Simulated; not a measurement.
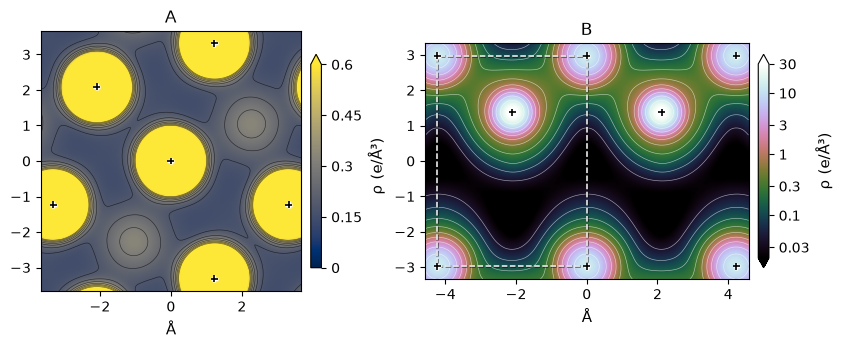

The valence electron density of 2 systems, each on a plane through atoms (crosses mark nuclei in the plane).

These are results of an electronic-structure code, DFT r2SCAN, scalar-relativistic, plane waves, PAW, not measurements.

System 1: Zr2Si, the (001) plane of the conventional cell. Space group I4/mcm; a cell that goes back to a database of computed crystals (as listed there, or changed since), not necessarily the ambient phase.

```xyz
12
Lattice="6.6306 0.0000 0.0000 0.0000 6.6306 0.0000 0.0000 0.0000 5.2945" Properties=species:S:1:pos:R:3 pbc="T T T"
Zr    1.0448    2.2705    0.0000
Zr    4.3601    5.5858    2.6472
Zr    2.2705    5.5858    0.0000
Zr    5.5858    2.2705    2.6472
Zr    2.2705    1.0448    2.6472
Zr    5.5858    4.3601    0.0000
Zr    1.0448    4.3601    2.6472
Zr    4.3601    1.0448    0.0000
Si    0.0000    0.0000    1.3236
Si    3.3153    3.3153    3.9709
Si    0.0000    0.0000    3.9709
Si    3.3153    3.3153    1.3236
```

System 2: InGaAs2, the (010) plane of the conventional cell. Space group Pm; a cell that goes back to a database of computed crystals (as listed there, or changed since), not necessarily the ambient phase; computed pressure about −2 GPa in this cell.

### Match each panel to its system.

Panel A is system 1, Zr2Si: the plane holds Zr. Zr–Zr (2.96 Å): the density is about 0.18 e/Å³ at the midpoint. Panel B is system 2, InGaAs2: the plane holds In and As. In–As (2.65 Å): the density is about 0.41 e/Å³ at the midpoint.

Wall-clock times: r2SCAN cell relaxation (12 atoms), 46 s on 2 threads of Intel Xeon 6975P-C (Granite Rapids); r2SCAN single point (4 atoms), 51 s on 2 threads of Intel Xeon Platinum 8259CL (Skylake/Cascade Lake). Launch command: `dft run input.yaml --threads 2 --pin off --max-ram 5120MiB --backend cpu --events-out ev --progress --plain --runs-dir out`. This isn't a like-for-like benchmark. The hosts were shared, so the times are rough. The program was a development build.
